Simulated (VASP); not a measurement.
# A series of single points on TiP

System: TiP (4 atoms in the cell).
Method: Kohn-Sham DFT of a periodic cell, PBE, VASP PAW PBE potentials, recommended, no spin polarisation (VASP 6.6.1).

The 7 runs differ only in the geometry, by an even scaling of the cell at fixed fractional positions. The structure derives from a Materials Project entry.

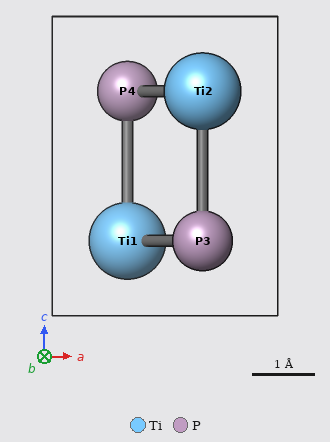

Figure 1. The structure of run 4 (ball-and-stick view of the cell of the calculation, along the b axis; atoms are numbered from 1 in the order of the input).

### INCAR of run 4
```
SYSTEM = TiP
PREC = Accurate
ENCUT = 520
EDIFF = 1E-7
ISMEAR = -1
SIGMA = 0.05
LREAL = .False.
LASPH = .True.
NELM = 100
ALGO = Normal
ISIF = 2
LWAVE = .False.
LCHARG = .False.
GGA = PE
NBANDS = 25
```

### KPOINTS of run 4
```
regular mesh
0
Gamma
  7 7 6
  0 0 0
```

### POSCAR of run 4
```
TiP
1.0
    4.2339101657      0.0000000000      0.0000000000
   -2.1169550828      3.6666737608      0.0000000000
    0.0000000000      0.0000000000      4.8709240000
Ti P
2 2
Direct
    0.3333333333      0.6666666667      0.2500000000
    0.6666666667      0.3333333333      0.7500000000
    0.6666666667      0.3333333333      0.2500000000
    0.3333333333      0.6666666667      0.7500000000
```

Command:
```bash
cat potpaw_PBE.64/Ti_sv/POTCAR potpaw_PBE.64/P/POTCAR > POTCAR
mpirun -np 1 vasp_std > vasp.out
```

Lattice vectors (Å) and fractional positions of run 4:
```
   4.233910    0.000000    0.000000
  -2.116955    3.666674    0.000000
   0.000000    0.000000    4.870924
Ti  0.333333  0.666667  0.250000
Ti  0.666667  0.333333  0.750000
P   0.666667  0.333333  0.250000
P   0.333333  0.666667  0.750000
```

Run 2 has the same physical settings and fractional positions; its lattice vectors (Å) are:
```
   4.176688    0.000000    0.000000
  -2.088344    3.617118    0.000000
   0.000000    0.000000    4.805093
```

### Results, with one run withheld

| run | volume per atom (Å³) | free energy per atom, from the lowest run given (meV) | pressure (GPa) |
| --- | --- | --- | --- |
| 1 | 17.770 | 25.32 | 7.39 |
| 2 | 18.148 | ? | ? |
| 3 | 18.526 | 2.76 | 2.24 |
| 4 | 18.905 | 0.00 | 0.03 |
| 5 | 19.283 | 2.20 | −1.97 |
| 6 | 19.661 | 8.90 | −3.77 |
| 7 | 20.039 | 19.68 | −5.40 |

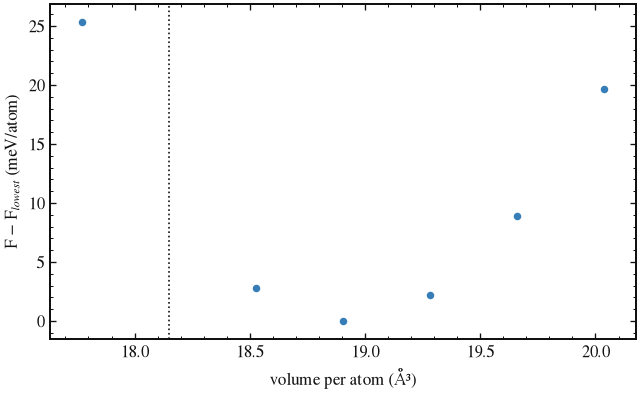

Figure 2. Free energy per atom of the runs given; the dotted line marks run 2.

Estimate the energy of run 2 from the others.

A cubic polynomial in V^(−2/3) (the Birch–Murnaghan form), fitted to the 6 runs given, misses them by at most 0.01 meV per atom. With x = V^(−2/3) − 0.14041 Å⁻², it reads F = 0.11982 − 602.51 x + 7.0186e+05 x² − 1.1989e+05 x³ (meV per atom). At run 2 it gives 11.01 meV per atom, and the run itself gives 11.01. The slope of the fit gives a pressure −dF/dV of 4.74 GPa there, and the run prints 4.69 GPa. The fit has its minimum at 18.920 Å³ per atom, where V d²F/dV² gives 105 GPa. Cell shape and fractional positions are held, so this is the stiffness under even scaling; the relaxed bulk modulus wasn't computed.

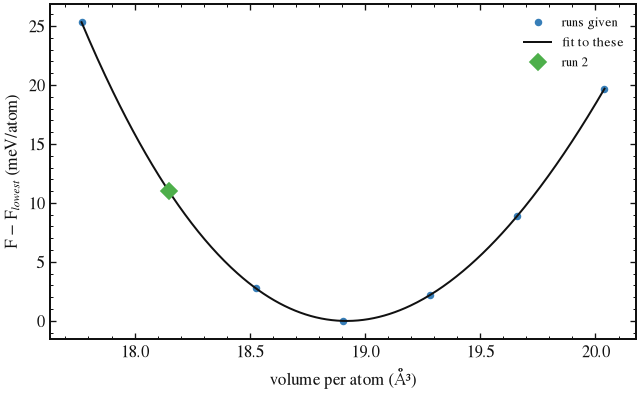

Figure 3. The fit and the withheld run.

### OSZICAR and lines of OUTCAR (run 2)
```
N       E                     dE             d eps       ncg     rms          rms(c)
DAV:   1     0.373897811918E+03    0.37390E+03   -0.16951E+04  1600   0.148E+03
DAV:   2     0.107960667478E+02   -0.36310E+03   -0.35091E+03  1618   0.439E+02
DAV:   3    -0.308900633273E+02   -0.41686E+02   -0.40936E+02  2724   0.128E+02
DAV:   4    -0.347746224614E+02   -0.38846E+01   -0.38615E+01  2435   0.343E+01
DAV:   5    -0.349832362298E+02   -0.20861E+00   -0.20857E+00  2332   0.641E+00    0.179E+01
DAV:   6    -0.302664614362E+02    0.47168E+01   -0.29028E+01  2086   0.443E+01    0.629E+00
DAV:   7    -0.300996105644E+02    0.16685E+00   -0.43146E+00  1947   0.173E+01    0.514E+00
DAV:   8    -0.301127194974E+02   -0.13109E-01   -0.52467E-01  2323   0.571E+00    0.138E+00
DAV:   9    -0.300905648406E+02    0.22155E-01   -0.11546E-01  2099   0.302E+00    0.436E-01
DAV:  10    -0.300917601393E+02   -0.11953E-02   -0.58701E-03  2337   0.597E-01    0.100E-01
DAV:  11    -0.300917886153E+02   -0.28476E-04   -0.21441E-04  2311   0.101E-01    0.684E-02
DAV:  12    -0.300917686054E+02    0.20010E-04   -0.14008E-04  2186   0.102E-01    0.899E-03
DAV:  13    -0.300917693121E+02   -0.70671E-06   -0.75474E-06  2048   0.252E-02    0.428E-03
DAV:  14    -0.300917695091E+02   -0.19706E-06   -0.46235E-07  1801   0.497E-03    0.182E-03
DAV:  15    -0.300917695169E+02   -0.77698E-08   -0.13316E-07  1354   0.343E-03
   1 F= -.30091770E+02 E0= -.30077654E+02  d E =-.282306E-01
[... from OUTCAR:]
  free energy    TOTEN  =       -30.09176952 eV
  energy without entropy =      -30.06353893  energy(sigma->0) =      -30.07765422
 E-fermi :   7.3197     XC(G=0): -10.4420     alpha+bet :-13.8226
  free  energy   TOTEN  =       -30.0917695169 eV
  energy  without entropy=      -30.0635389320  energy(sigma->0) =      -30.07765422
```

Wall time of the runs with 4 atoms in the input: PBE equation of state (6 runs), 25 to 31 s each; PBE single point, 27 s. They ran on one MPI rank of AMD EPYC 9R45 (Zen 5). The times give a sense of scale, and aren't a controlled comparison. The hosts were shared with other jobs, which can slow a run.
